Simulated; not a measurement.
The calculation's input:

```
crystal:
  lattice:
    - [5.8099242158, 0.0, 0.0]
    - [-2.9049621079, 5.0315419649, 0.0]
    - [0.0, 0.0, 7.0295561929]
  atoms:
    - { symbol: Ba, position: [0.3333333333, 0.6666666667, 0.25] }
    - { symbol: Ba, position: [0.6666666667, 0.3333333333, 0.75] }
    - { symbol: Ag, position: [0.0, 0.0, 0.0] }
    - { symbol: Ag, position: [0.0, 0.0, 0.5] }
    - { symbol: Bi, position: [0.3333333333, 0.6666666667, 0.75] }
    - { symbol: Bi, position: [0.6666666667, 0.3333333333, 0.25] }
basis:
  ecutwfc: 420
kpoints:
  mp_grid: { grid: [9, 9, 6] }
  band_path:
    path:
      - [[0.0, 0.0, 0.0], [0.5, 0.0, 0.0], [0.33333333, 0.33333333, 0.0], [0.0, 0.0, 0.0], [0.0, 0.0, 0.5], [0.5, 0.0, 0.5], [0.33333333, 0.33333333, 0.5], [0.0, 0.0, 0.5]]
      - [[0.5, 0.0, 0.5], [0.5, 0.0, 0.0]]
      - [[0.33333333, 0.33333333, 0.5], [0.33333333, 0.33333333, 0.0]]
    npoints: 14
hamiltonian:
  xc: pbe
scf:
  occupations: { method: gaussian, width: 0.1 }
  n_extra_bands: 15
output:
  forces: true
  stress: true
  eigenvalues: true
  populations: true
  dos: { projected: true, de: 0.02, nscf_kmesh: { grid: [14, 14, 9] } }
  bader: true
  write_density: true
  write_potential: true
  elf: true
  volumetric_format: npy
```

Command:

```sh
dft run input.yaml --threads 1 --pin off --max-ram 2560MiB --backend cpu --events-out ev --progress --plain --runs-dir out
```

Below, planes, directions and counts refer to the conventional cell (a = 5.81 Å, b = 5.81 Å, c = 7.03 Å, α = 90.00°, β = 90.00°, γ = 120.00°).

Space group P6₃/mmc.

The calculation used DFT PBE, scalar-relativistic, plane waves, PAW.

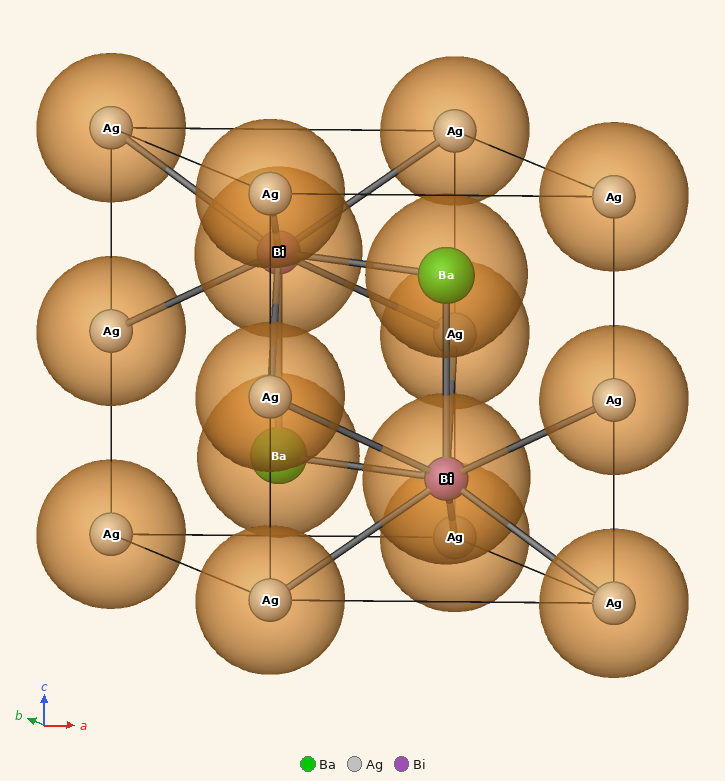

BaAgBi. Isosurface of the valence electron density at 0.2 e/Å³ (orange), seen slightly off an axis. Sticks mark near contacts.

In a PAW calculation such maps are meaningful between the atoms, not at the nuclei.

Q: What does this surface tell about the bonding?

A: At this value the density breaks into separate islands; it holds about 85 % of the electrons treated as valence (semicore included). It bridges none of the near contacts. It is pinched off along the sampled Ba–Bi (3.35 Å), Ag–Bi (3.79 Å) and Ba–Bi (3.51 Å) contacts. On the grid the lowest density along these lines, outside the cores, is 0.15 e/Å³ (Ba–Bi, 3.35 Å), 0.08 e/Å³ (Ag–Bi, 3.79 Å) and 0.12 e/Å³ (Ba–Bi, 3.51 Å).

Run time: the PBE single point behind this (6 atoms in its input) took 2.4 min on one thread of Arm Neoverse V2. The host was shared with other jobs. The program was a development build.
